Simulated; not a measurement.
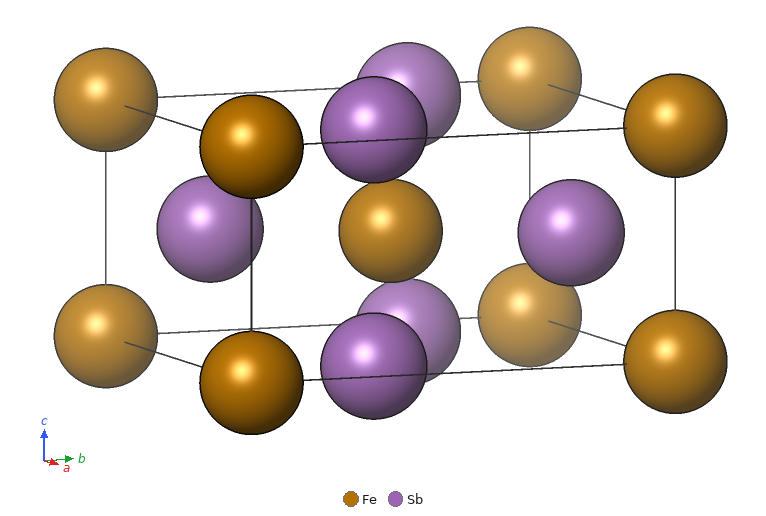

The figure gives a spheres-only picture of the atoms, viewed slightly off an axis. The conventional unit cell is outlined; an atom on or near a face, edge or corner is repeated at each equivalent position.

The box has a = 5.68 Å, b = 6.50 Å, c = 3.40 Å, α = 90.00°, β = 90.00°, γ = 90.00°.

Question: What is the formula unit?

Answer: FeSb₂. The cell holds 2 Fe, 4 Sb, counting shared atoms by their share.

Question: Which of the 230 space groups is it?

Answer: Pnnm (No. 58), with Fe on 2a and Sb on 4g.

The initial geometry was a structure as deposited in the Crystallography Open Database. Earlier steps of the study may have refined or changed the cell and positions. It was run through an electronic-structure code as a DFT input.

The run behind this (6 atoms in its input, 3 SCF iterations) took 2.9 min of wall time on 2 threads of Intel Xeon 6975P-C (Granite Rapids), with a peak memory of 2.3 GiB. The host was shared, so the time is rough. The program was a development build.
